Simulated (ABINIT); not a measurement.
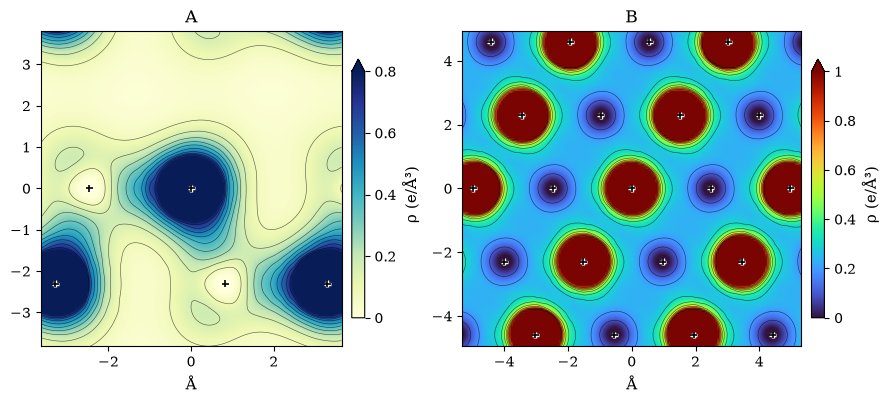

The valence charge density (pseudo) of 2 systems, each on a plane through atoms (crosses mark nuclei in the plane).

All numbers below come from ABINIT 10.8.3, Kohn-Sham DFT of a periodic cell, PBEsol, JTH PAW PBE v2.0.

System 1: AlNi, the (111) plane of the conventional cell. Space group Cmmm; a cell that goes back to a database of computed crystals (as listed there, or changed since), not necessarily the ambient phase; spin-polarised.

System 2: AlAs, the (110) plane of the conventional cell. Space group P6₃mc; a cell that goes back to a database of computed crystals (as listed there, or changed since), not necessarily the ambient phase.

```cif
data_structure
_symmetry_space_group_name_H-M 'P 1'
_symmetry_Int_Tables_number 1
_cell_length_a 4.0024
_cell_length_b 4.0024
_cell_length_c 6.5778
_cell_angle_alpha 90.000
_cell_angle_beta 90.000
_cell_angle_gamma 120.000
_cell_volume 91.25
loop_
_atom_site_label
_atom_site_type_symbol
_atom_site_fract_x
_atom_site_fract_y
_atom_site_fract_z
_atom_site_occupancy
As1 As 0.66667 0.33333 0.87532 1
As2 As 0.33333 0.66667 0.37532 1
Al1 Al 0.66667 0.33333 0.50068 1
Al2 Al 0.33333 0.66667 0.00068 1
```

Question: Match each panel to its system.

Answer: Panel A is system 2, AlAs: the plane holds As and Al. Al–As (2.45 Å): the density is about 0.47 e/Å³ at the midpoint. Panel B is system 1, AlNi: the plane holds Ni and Al. Al–Ni (2.48 Å): ρ at the midpoint is about 0.31 e/Å³.

Wall times: PBEsol band structure (4 atoms), 2.3 min; PBEsol single point (2 atoms), 6 min. They ran on one thread of Arm Neoverse V1. Launch command: `abinit run.abi > log 2>&1`. The times give a sense of scale, and aren't a controlled comparison. The hosts were shared with other jobs, which can slow a run.
